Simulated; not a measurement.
W3O: several calculations on one system

## 1. Relaxation

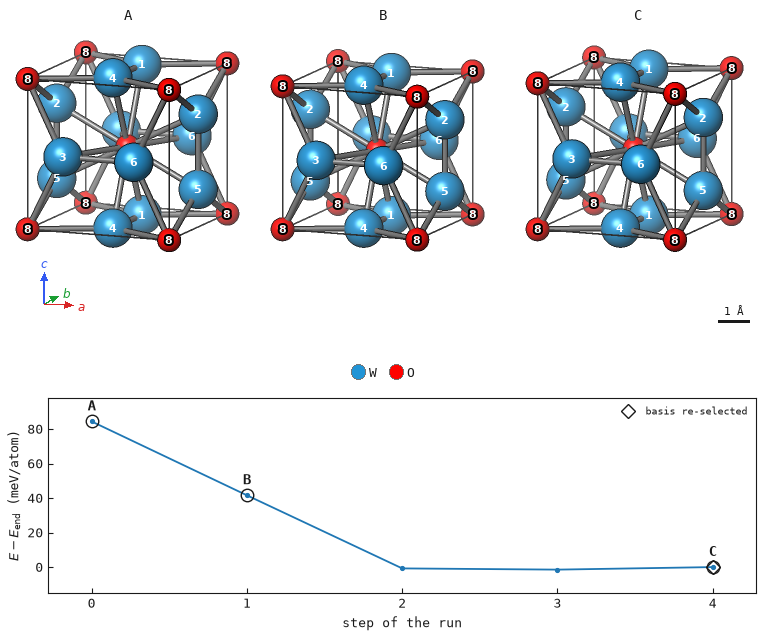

Frames of a relaxation of crystalline W3O (set up in Pm-3n) (coarse preliminary run), marked on the history of the run. The picture is a ball-and-stick view of the cell of the calculation, seen slightly off an axis.

Level of theory: DFT PBEsol, scalar-relativistic, plane waves, PAW.

The input:
```yaml
crystal:
  lattice:
    - [4.980141, 0.0, 0.0]
    - [0.0, 4.980141, 0.0]
    - [0.0, 0.0, 4.980141]
  atoms:
    - { symbol: W, position: [0.5, 0.75, 0.0] }
    - { symbol: W, position: [0.0, 0.5, 0.75] }
    - { symbol: W, position: [0.25, 0.0, 0.5] }
    - { symbol: W, position: [0.5, 0.25, 0.0] }
    - { symbol: W, position: [0.0, 0.5, 0.25] }
    - { symbol: W, position: [0.75, 0.0, 0.5] }
    - { symbol: O, position: [0.5, 0.5, 0.5] }
    - { symbol: O, position: [0.0, 0.0, 0.0] }
basis:
  ecutwfc: 420
kpoints:
  mp_grid: { grid: [4, 4, 4] }
hamiltonian:
  xc: pbesol
scf:
  occupations: { method: gaussian, width: 0.1 }
output:
  forces: true
  stress: true
  eigenvalues: true
relax:
  adjacent_minimum: "off"
  f_tol: 0.05
  max_steps: 80
  cell: { stress_tol: 0.5 }
```

Launched with:
```bash
dft run input.yaml --threads 2 --pin off --max-ram 5120MiB --backend cpu --events-out ev --progress --plain --runs-dir out
```

### Describe the path.

No atom moves by more than 0.005 Å relative to the cell. Cell: a = b = c 4.980 → 4.836 Å (−2.9 %). Volume −8.4 %. Near-neighbour distances that change, for instance: W1–W2 3.050 → 2.962 Å, W1–O7 2.784 → 2.704 Å, W1–W4 2.490 → 2.418 Å. The space group stays Pm-3n (No. 223). After 3 accepted moves (4 points after the start) the energy has fallen by 84.4 meV per atom. All forces vanish by symmetry, so only the cell relaxes. The pressure goes from −19.20 to −0.20 GPa. At 1 point the geometry stayed and the basis and grid were re-selected for the new cell (energy shift of 1.5 meV per atom at most each time). The run took 41 s on 2 threads of Intel(R) Xeon(R) Processor @ 2.50GHz (Skylake/Cascade Lake), on a shared host, peak memory 0.46 GiB. Energy changes below include the shifts from bases selected anew. From step 0 to 1: volume −13.9 %, energy −42.8 meV per atom. From step 1 to 4: volume +6.4 %, energy −41.6 meV per atom.

## 2. Scan

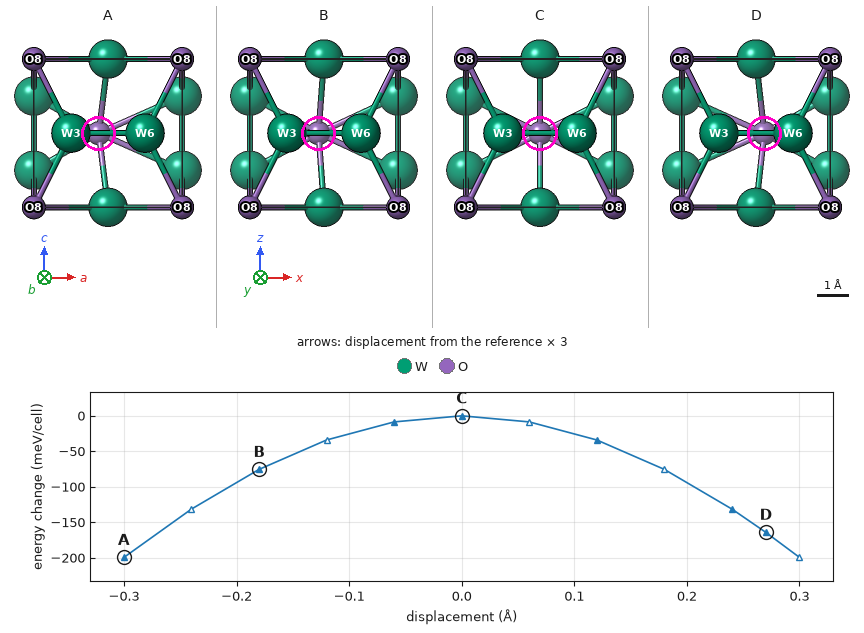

A scan of solid W₃O (Pm-3n): an O atom (one in each cell of 8 atoms) is moved along Cartesian [1 0 0], all else fixed. The lettered frames are marked on the plot. Hollow markers are points alike by symmetry, not computed again. Style: ball-and-stick. Shown: the cell of the calculation, along the b axis. The ringed atoms are those of the scanned coordinate. Blue arrows: displacements from the reference.

These are results of DFT PBEsol, scalar-relativistic, plane waves, PAW, not measurements. Settings: plane-wave cutoff 420 eV; k-point mesh 8 × 8 × 8; occupations gaussian; smearing width 0.15 eV; no spin polarisation. Energies (free energies at the smearing named) are counted from the relaxed crystal.

### Describe the profile.

The lowest computed point lies at the displacement −0.30 Å and 0.30 Å (by symmetry) (−199.3 meV/cell). A local maximum lies at 0.00 Å (0.0 meV/cell). The energy is still falling at the end of the range, so the minimum along this coordinate lies there or beyond. The reference isn't the lowest point: the distortion gains at least 199.3 meV/cell. The distortion takes the space group from Pm-3n to Pmm2.

## 3. Scan

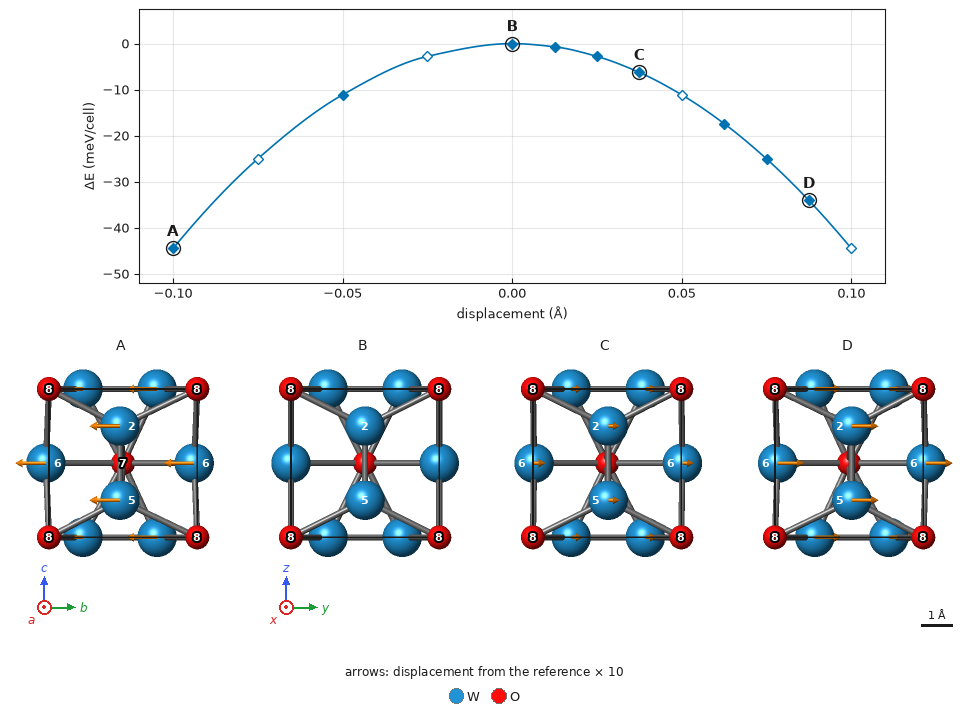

A scan of solid W3O (Pm-3n): the whole W sublattice is shifted rigidly, along Cartesian [0 1 0], all else fixed. The lettered frames are marked on the plot. Hollow markers are points alike by symmetry, not computed again. Style: ball-and-stick. Shown: the cell of the calculation, along the a axis. Orange arrows: displacements from the reference.

These are results of an electronic-structure code, DFT PBEsol, scalar-relativistic, plane waves, PAW, not measurements. (plane-wave cutoff 420 eV; k-point mesh 8 × 8 × 8; occupations gaussian; smearing width 0.15 eV; no spin polarisation). Energies (free energies at the smearing named) are counted from the relaxed crystal.

Read off the main features of the energy profile.

Of the computed points the lowest is at the displacement −0.10 Å and 0.10 Å (by symmetry), −44.5 meV/cell. A local maximum lies at 0.00 Å (0.0 meV/cell). The energy is still falling at the end of the range, so the minimum along this coordinate lies there or beyond. The reference isn't the lowest point: the distortion gains at least 44.5 meV/cell. The distortion takes the space group from Pm-3n to P4_2mc.
